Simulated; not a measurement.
**Run report: AlAs, single-point calculation (part 2 of 2)**

Continued. System: AlAs (slab, 10 atoms in the cell). Method: DFT PBEsol, scalar-relativistic, plane waves, PAW, no spin polarisation; cutoff 420 eV, 7×7×1 k-mesh, Gaussian smearing of 0.05 eV. The structure derives from an entry of the Crystallography Open Database. It belongs to a series of runs on one base structure; here: repeats removed: -1.

Geometry of the input (Å; fractional positions):
```
4.0125  0.0000  0.0000
0.0000  4.0125  0.0000
0.0000  0.0000  27.7678
As 0.0000  0.5000  0.2701
Al 0.5000  0.5000  0.3212
As 0.5000  0.0000  0.3723
Al 0.0000  0.0000  0.4234
As 0.0000  0.5000  0.4745
Al 0.5000  0.5000  0.5255
As 0.5000  0.0000  0.5766
Al 0.0000  0.0000  0.6277
As 0.0000  0.5000  0.6788
Al 0.5000  0.5000  0.7299
```

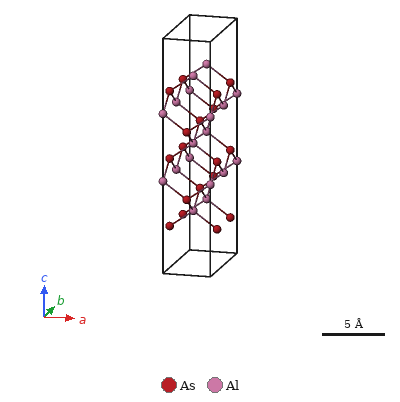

**Figure 1.** The input geometry (ball-and-stick view of the 1 × 2 repeat of the cell, with the vacuum cut short, seen slightly off an axis).

Output, continued
```
SCF iter   1: F=—  HF=-26688.109742 eV  |F-HF|=—  |Δ(HF+E_count)|=         —  Δρ=6.13e-3  dr2=8.33e0  ethr=1.77e-3  p=0.101 e·Å  D=4.08e-2 V/Å  ΔV_dip=-1.13 eV  dr2_dipole=7.79e0  V_vac-E_F(+/−)=4.81/5.94 eV  ⟨swp⟩=7.2  Hψ=3711  notcnv=0  defer=14
efield: sawtooth ramp at fractional position 0.9800 (placed from the atoms, in the widest stretch of the axis that holds none; the zero of the levels goes with the place), width 0.0400; the density the first Hamiltonian is built on has a dipole p = 0.101 e·Å; the dipole correction subtracts the counter field D = 4.08e-2 V/Å, which shifts the + side's vacuum level by -1.13 eV against the − side's; the planar-averaged density in the ramp window peaks in size at 4.1e-5 e/Å³
preconditioner: auto → LDOS  [metal: Δε(μ)=0.010 eV  Ē_g=7.705 eV  σ=0.050 eV  W_gap=0.11  n_scr=70 (ndim 8)  ℏωp=11.1 eV  f_vac=0.429  D(μ)=5.16/eV (n_scr^D=12)  β→1.0]
SCF iter   2: F=—  HF=-26689.450008 eV  |F-HF|=—  |Δ(HF+E_count)|=    1.34e0  Δρ=1.61e-2  dr2=6.46e1  ethr=1.77e-3  p=0.261 e·Å  D=1.06e-1 V/Å  ΔV_dip=-2.94 eV  dr2_dipole=5.95e1  V_vac-E_F(+/−)=3.57/6.51 eV  ⟨swp⟩=2.9  Hψ=1182  notcnv=0  defer=48  recentre
SCF iter   3: F=—  HF=-26687.978767 eV  |F-HF|=—  |Δ(HF+E_count)|=    1.47e0  Δρ=2.21e-3  dr2=6.40e-1  ethr=1.77e-3  p=0.134 e·Å  D=5.44e-2 V/Å  ΔV_dip=-1.51 eV  dr2_dipole=5.12e-1  V_vac-E_F(+/−)=4.63/6.14 eV  ⟨swp⟩=2.6  Hψ=1110  notcnv=0  defer=32
SCF iter   4: F=—  HF=-26687.968805 eV  |F-HF|=—  |Δ(HF+E_count)|=   9.96e-3  Δρ=1.82e-3  dr2=3.26e-1  ethr=7.12e-4  p=0.141 e·Å  D=5.71e-2 V/Å  ΔV_dip=-1.58 eV  dr2_dipole=3.32e-1  V_vac-E_F(+/−)=4.57/6.15 eV  ⟨swp⟩=1.3  Hψ=1012  notcnv=0  defer=56
SCF iter   5: F=—  HF=-26687.967232 eV  |F-HF|=—  |Δ(HF+E_count)|=   1.57e-3  Δρ=1.36e-3  dr2=2.21e-1  ethr=3.62e-4  p=0.124 e·Å  D=5.01e-2 V/Å  ΔV_dip=-1.39 eV  dr2_dipole=1.91e-1  V_vac-E_F(+/−)=4.72/6.11 eV  ⟨swp⟩=1.1  Hψ=821  notcnv=0  defer=60
SCF iter   6: F=—  HF=-26687.965282 eV  |F-HF|=—  |Δ(HF+E_count)|=   1.95e-3  Δρ=9.72e-4  dr2=1.60e-1  ethr=2.46e-4  p=0.122 e·Å  D=4.96e-2 V/Å  ΔV_dip=-1.38 eV  dr2_dipole=1.43e-1  V_vac-E_F(+/−)=4.72/6.10 eV  ⟨swp⟩=1.0  Hψ=820  notcnv=0  defer=60
SCF iter   7: F=—  HF=-26687.963486 eV  |F-HF|=—  |Δ(HF+E_count)|=   1.80e-3  Δρ=1.34e-4  dr2=5.08e-4  ethr=1.77e-4  p=0.124 e·Å  D=5.03e-2 V/Å  ΔV_dip=-1.40 eV  dr2_dipole=2.91e-5  V_vac-E_F(+/−)=4.71/6.11 eV  ⟨swp⟩=1.0  Hψ=820  notcnv=0  defer=60
SCF iter   8: F=—  HF=-26687.963403 eV  |F-HF|=—  |Δ(HF+E_count)|=   8.30e-5  Δρ=6.18e-5  dr2=2.60e-4  ethr=5.64e-7  p=0.123 e·Å  D=4.98e-2 V/Å  ΔV_dip=-1.38 eV  dr2_dipole=3.02e-4  V_vac-E_F(+/−)=4.72/6.10 eV  ⟨swp⟩=2.0  Hψ=1461  notcnv=0  defer=60
SCF iter   9: F=—  HF=-26687.963397 eV  |F-HF|=—  |Δ(HF+E_count)|=   6.49e-6  Δρ=3.37e-5  dr2=5.31e-5  ethr=2.89e-7  p=0.122 e·Å  D=4.95e-2 V/Å  ΔV_dip=-1.38 eV  dr2_dipole=5.22e-5  V_vac-E_F(+/−)=4.73/6.10 eV  ⟨swp⟩=1.0  Hψ=820  notcnv=0  defer=60
SCF iter  10: F=—  HF=-26687.963530 eV  |F-HF|=—  |Δ(HF+E_count)|=   1.33e-4  Δρ=1.51e-5  dr2=1.58e-5  ethr=5.90e-8  p=0.122 e·Å  D=4.92e-2 V/Å  ΔV_dip=-1.37 eV  dr2_dipole=4.64e-6  V_vac-E_F(+/−)=4.73/6.10 eV  ⟨swp⟩=1.9  Hψ=897  notcnv=0  defer=60
SCF iter  11: F=—  HF=-26687.963530 eV  |F-HF|=—  |Δ(HF+E_count)|=   5.65e-7  Δρ=8.08e-6  dr2=3.53e-6  ethr=1.76e-8  p=0.121 e·Å  D=4.91e-2 V/Å  ΔV_dip=-1.36 eV  dr2_dipole=6.05e-7  V_vac-E_F(+/−)=4.74/6.10 eV  ⟨swp⟩=1.3  Hψ=825  notcnv=0  defer=60
SCF iter  12: F=—  HF=-26687.963530 eV  |F-HF|=—  |Δ(HF+E_count)|=   2.16e-7  Δρ=3.03e-6  dr2=4.80e-7  ethr=3.92e-9  p=0.121 e·Å  D=4.91e-2 V/Å  ΔV_dip=-1.36 eV  dr2_dipole=1.81e-7  V_vac-E_F(+/−)=4.74/6.10 eV  ⟨swp⟩=2.0  Hψ=875  notcnv=0  defer=60
SCF iter  13: F=—  HF=-26687.963530 eV  |F-HF|=—  |Δ(HF+E_count)|=   2.69e-8  Δρ=1.52e-6  dr2=1.30e-7  ethr=5.34e-10  p=0.121 e·Å  D=4.91e-2 V/Å  ΔV_dip=-1.36 eV  dr2_dipole=1.45e-10  V_vac-E_F(+/−)=4.74/6.10 eV  ⟨swp⟩=2.0  Hψ=974  notcnv=0  defer=60
SCF iter  14: F=-26687.963530 eV  HF=-26687.963530 eV  |F-HF|=1.87e-8  |Δ(HF+E_count)|=   1.08e-8  Δρ=6.19e-7  dr2=1.78e-8  ethr=1.11e-10  p=0.121 e·Å  D=4.91e-2 V/Å  ΔV_dip=-1.36 eV  dr2_dipole=3.61e-9  V_vac-E_F(+/−)=4.74/6.10 eV  ⟨swp⟩=19.8  Hψ=6304  notcnv=0
SCF 1 converged in 14 iterations: F = -26687.963530 eV  dr2 = 1.78e-8
  greatest PAW one-centre occupation: 0.999 electrons in one spin orbital (limit 2), on the As atom at site 0 (counted from 0), in its partial waves of l = 2
WARN: The output density's exchange-correlation potential varies sharply where the density is thin. Do not read a vacuum level from v_tot or v_xc, or from such a field of the output density. On a cell that repeats whose density bears no net charge and no dipole along the vacuum's axis use v_es (v_loc + v_h of the components); under efield.dipole_correction with no amplitude use v_es + v_field, which holds any external_charges[].barrier, or the levels of the report's work_function block, which leave it out; under a non-zero efield.amplitude the vacuum is tilted and has no level; on a cell that repeats and bears such a dipole with no correction it is tilted too, and efield.dipole_correction with no amplitude gives each side of its ramp a level where efield: is served; in a cell that repeats whose density bears a net charge (total_charge, or a fill off its count) it is curved and has none; of a slab under crystal.periodic whose density bears no net charge use v_es, which has a level on each side, short of where the two are joined; of another it falls or rises all the way out and has none; of a slab beside external_charges read slab_vacuum_level instead, which it has where they leave it neutral. The grid or the basis barely resolves most such structure, and the values can differ between equally converged runs; as a rule a tighter scf.convergence.dr2_threshold does not remove it. Where the density itself ripples (under the LDA too) a higher basis.ecutwfc lessens it. The files hold the spikes' plane waves up to the density's cutoff. Files: v_tot_of_output_density and the like, and their columns of v_z.tsv (output.write_potential); v_xc_of_output_density and the like, and their columns of v_comp_z.tsv (output.write_potential_components). Measured: with its Gaussian average of σ = 0.25 Å subtracted twice, the exchange-correlation potential is over 0.1 eV at 2 of the grid points where the equally averaged density (valence and model cores) is under 1e-3 e/Å³, and 0.110 eV at the most among them, at an averaged density of 2.1e-8 e/Å³. See output.write_potential in the manual, Limitations
SCF converged after 14 iterations
Free energy (F): -26687.963530 eV
Harris-Foulkes:  -26687.963530 eV  (|F-HF|=1.87e-8)
Internal energy: -26687.953422 eV  (E = F + TS)
E sigma→0 (E₀):  -26687.958476 eV
Entropy (-TS):   -0.010107 eV (-1.011 meV/atom)
Fermi energy:    0.706326 eV
Dipole field:    D = 0.049000 V/Å  (p = 0.121064 e·Å, saw-weighted, corrected)
Work function:   Φ+ = 4.7392 eV   Φ− = 6.0999 eV
Levels:          The Fermi level and band energies are counted from a zero that moves with the ramp; work functions are not
--- Per-component energies (eV) ---
  E_band       = -1864.084524
  E_kinetic    = 625.446116
  E_local      = -61800.312732  (includes V_loc(G=0)·N_el)
  E_nonlocal   = -3288.313866
  E_hartree    = 30997.910843
  E_xc         = -584.705147
  E_vxc        = -534.591681  (∫ρ·V_xc dr)
  E_paw        = -11239.507926  (= ΣΔE_a)
  E_vpaw       = 1135.741996  (= ΣTr[D̂ρ^β])
  E_aug_tail   = 0.000026  (compensation charges beyond the density's cutoff)
  E_efield     = 0.002966  (sawtooth field / dipole correction)
  E_vefield    = 2.091346  (∫n·V_field dr)
  E_ewald      = 18596.598458
  E_core_change = 4.927839  (= ΣΔE_core)
  E_smearing   = -0.010107  (= −TS)
  E_closure    = -0.000000  (closes the sum)
  Σ components = -26687.963530   (vs F -26687.963530, Δ=0.00e0)
--- Forces (eV/Å), atoms counted from 1 ---
  atom   1  As     0.00000000     0.00000000     0.12652753
  atom   2  Al     0.00000000     0.00000000    -0.27805631
  atom   3  As     0.00000000     0.00000000     0.30812498
  atom   4  Al     0.00000000     0.00000000    -0.27369052
  atom   5  As     0.00000000     0.00000000     0.19377749
  atom   6  Al     0.00000000     0.00000000    -0.17800324
  atom   7  As     0.00000000     0.00000000     0.18818445
  atom   8  Al     0.00000000     0.00000000    -0.27159108
  atom   9  As     0.00000000     0.00000000    -0.08464058
  atom  10  Al     0.00000000     0.00000000     0.26936507
  max |Σ_I F_I| component: 2.19e-6 eV/Å
--- Stress (GPa, compression-positive) ---
       -0.163970       0.000000       0.000000
        0.000000      -0.902710       0.000000
        0.000000       0.000000       0.192023
  P = ⅓ Tr σ = -0.2916 GPa (-2.916 kbar)
--- Band table (eV; the first three rows and the last of 16) ---
  k-point 0: bands = ["-34.4945", "-34.4871", "-34.4798", "-34.4671", "-34.4585", "-34.2663", "-34.2641", "-34.2619", "-34.2547", "-34.2515", "-34.0489", "-34.0472", "-34.0436", "-34.0362", "-34.0343", "-33.8174", "-33.8098", "-33.8048", "-33.8038", "-33.7890", "-33.7781", "-33.7619", "-33.7590", "-33.6085", "-33.6011", "-11.5289", "-11.0401", "-10.5073", "-9.9311", "-8.9131", "-4.9543", "-3.9686", "-2.7570", "-1.8270", "-1.8243", "-1.3873", "-1.3168", "-1.3017", "-0.7561", "-0.6961", "-0.1560", "-0.0204", "0.1204", "0.6604", "0.7728", "1.7765", "1.8530", "2.2970", "2.7794", "2.8341", "3.1777", "3.5595", "3.8229", "4.1276", "4.2976"]
  k-point 1: bands = ["-34.4946", "-34.4869", "-34.4798", "-34.4670", "-34.4586", "-34.2663", "-34.2640", "-34.2620", "-34.2545", "-34.2516", "-34.0489", "-34.0471", "-34.0437", "-34.0361", "-34.0344", "-33.8172", "-33.8098", "-33.8048", "-33.8039", "-33.7888", "-33.7782", "-33.7620", "-33.7591", "-33.6085", "-33.6011", "-11.4047", "-10.9291", "-10.4217", "-9.8814", "-8.8950", "-4.8636", "-4.0607", "-3.1806", "-2.4188", "-2.1394", "-1.7094", "-1.6209", "-1.2175", "-1.1823", "-0.6866", "-0.5354", "-0.1313", "0.5571", "0.6533", "0.6710", "1.3413", "2.1513", "2.7092", "3.1698", "3.3492", "3.5804", "3.8686", "4.0400", "4.3110", "4.6177"]
  k-point 2: bands = ["-34.4947", "-34.4865", "-34.4798", "-34.4667", "-34.4587", "-34.2663", "-34.2637", "-34.2621", "-34.2542", "-34.2517", "-34.0489", "-34.0468", "-34.0438", "-34.0357", "-34.0345", "-33.8168", "-33.8098", "-33.8047", "-33.8041", "-33.7882", "-33.7783", "-33.7621", "-33.7592", "-33.6085", "-33.6011", "-11.0623", "-10.6374", "-10.2244", "-9.7976", "-8.8801", "-4.8422", "-4.4869", "-3.9278", "-3.4890", "-2.8093", "-2.4695", "-1.3915", "-1.3806", "-0.9586", "-0.9024", "-0.5352", "-0.1125", "0.3939", "0.5344", "0.6080", "0.8689", "2.0076", "2.7644", "3.1345", "3.4970", "3.6226", "4.0643", "5.0967", "5.1681", "5.3085"]
  k-point 15: bands = ["-34.4948", "-34.4861", "-34.4801", "-34.4652", "-34.4591", "-34.2667", "-34.2623", "-34.2622", "-34.2538", "-34.2521", "-34.0493", "-34.0452", "-34.0440", "-34.0353", "-34.0349", "-33.8161", "-33.8102", "-33.8042", "-33.8040", "-33.7870", "-33.7787", "-33.7621", "-33.7595", "-33.6089", "-33.6001", "-10.0211", "-9.8015", "-9.5784", "-9.2778", "-8.3209", "-5.1246", "-4.8907", "-4.5956", "-4.4031", "-4.0772", "-2.9221", "-2.7536", "-2.2922", "-2.1827", "-2.0697", "-1.9316", "-1.6349", "-1.3436", "0.0784", "0.1739", "0.6033", "0.9378", "2.3733", "2.6720", "3.2524", "3.3796", "3.9253", "4.1728", "4.7636", "4.9431"]
```

Results in brief

| quantity | value |
| --- | --- |
| outcome | converged |
| electrons treated | 90 |
| free energy | −26687.9635 eV |
| work function, top face | 4.74 eV |
| work function, bottom face | 6.10 eV |
| Fermi energy | 0.706 eV |
| gap on the k-point mesh | none (metallic) |
| work function (upper face) | 4.74 eV |
| largest force (length of the vector) | 0.308 eV/Å |
| hardware | 1 thread of Intel Xeon @ 2.50GHz (Skylake/Cascade Lake), 189 GiB of memory available, shared host |
| wall time | 2.2 min |
| peak memory | 0.68 GiB |

Notes

The program warns: the exchange-correlation potential is rough where the density is thin.
